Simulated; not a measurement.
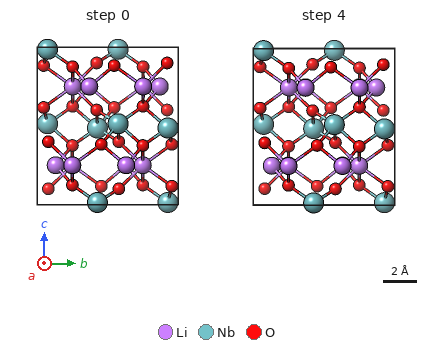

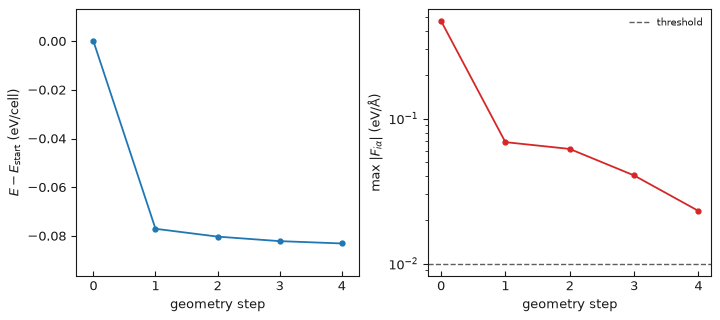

First and last geometry of a relaxation of solid LiNbO₃ (set up in C2/c), with the history of the run. A ball-and-stick model of the conventional cell (2 times the calculation's cell), seen along the a axis. Lengths and directions refer to the drawn axes.

Case: volume × 0.97, shape and atoms relaxed.

All numbers below come from an electronic-structure code, DFT r2SCAN, scalar-relativistic, plane waves, PAW.

Input file:
```yaml
crystal:
  lattice:
    - [2.7676102531, -4.3399905537, 0.005244421]
    - [2.7676102531, 4.3399905537, 0.005244421]
    - [-0.601792434, 0.0, 9.6985597043]
  atoms:
    - { symbol: Li, position: [0.6308759, 0.3691241, 0.75] }
    - { symbol: Li, position: [0.7514802862, 0.2485197138, 0.25] }
    - { symbol: Li, position: [0.2485197138, 0.7514802862, 0.75] }
    - { symbol: Li, position: [0.3691241, 0.6308759, 0.25] }
    - { symbol: Nb, position: [0.8224776243, 0.6760502491, 0.4864516499] }
    - { symbol: Nb, position: [0.3239497509, 0.1775223757, 0.0135483501] }
    - { symbol: Nb, position: [0.1775223757, 0.3239497509, 0.5135483501] }
    - { symbol: Nb, position: [0.6760502491, 0.8224776243, 0.9864516499] }
    - { symbol: O, position: [0.1578128315, 0.0002875286, 0.6006770224] }
    - { symbol: O, position: [0.9997124714, 0.8421871685, 0.8993229776] }
    - { symbol: O, position: [0.6071312264, 0.5160402069, 0.1172004662] }
    - { symbol: O, position: [0.4839597931, 0.3928687736, 0.3827995338] }
    - { symbol: O, position: [0.0566184447, 0.5553107015, 0.3754961462] }
    - { symbol: O, position: [0.9433815553, 0.4446892985, 0.6245038538] }
    - { symbol: O, position: [0.5553107015, 0.0566184447, 0.8754961462] }
    - { symbol: O, position: [0.4446892985, 0.9433815553, 0.1245038538] }
    - { symbol: O, position: [0.0002875286, 0.1578128315, 0.1006770224] }
    - { symbol: O, position: [0.8421871685, 0.9997124714, 0.3993229776] }
    - { symbol: O, position: [0.5160402069, 0.6071312264, 0.6172004662] }
    - { symbol: O, position: [0.3928687736, 0.4839597931, 0.8827995338] }
basis:
  ecutwfc: 500
kpoints:
  mp_grid: { grid: [6, 6, 4] }
hamiltonian:
  xc: r2scan
scf:
  occupations: { method: gaussian, width: 0.02 }
output:
  forces: true
  stress: true
  eigenvalues: true
relax:
  adjacent_minimum: "off"
  f_tol: 0.01
  max_steps: 30
  cell: { stress_tol: 0.1, fix: [volume] }
```

Launched with:
```bash
dft run input.yaml --threads 4 --pin off --max-ram 10240MiB --backend cpu --events-out ev --progress --plain --runs-dir out
```

Question: Did the run converge, and what did it change?

Answer: The run was cut off at its time limit before it had confirmed the relaxation, so the last structure need not be the relaxed one. After 4 geometry steps the energy has fallen by 83.1 meV per cell of the calculation. The largest force component goes from 0.47 to 0.023 eV/Å. The pressure goes from 6.09 to 2.30 GPa. The largest moves relative to the cell, 0.037 Å, are those of O11, O12, O19 and O20. O12 goes along [−3 −2 −1]. By element the largest moves are O 0.037 Å, Li 0.003 Å, Nb 0.002 Å. The drawn cell changes at constant volume: a 5.535 → 5.551 Å (+0.3 %), b 8.680 → 8.713 Å (+0.4 %), c 9.717 → 9.661 Å (−0.6 %), β 93.4° → 94.2°. Near-neighbour distances that change, for instance: Li2–O11 2.243 → 2.221 Å, Nb5–O18 1.859 → 1.877 Å, Li1–O19 2.044 → 2.062 Å, Nb5–O19 1.979 → 1.995 Å. The space group stays C2/c (No. 15). Cost: 4.9 min on 4 threads of Intel(R) Xeon(R) Processor @ 2.50GHz (Skylake/Cascade Lake), with other jobs on the host, peak memory 1.8 GiB.
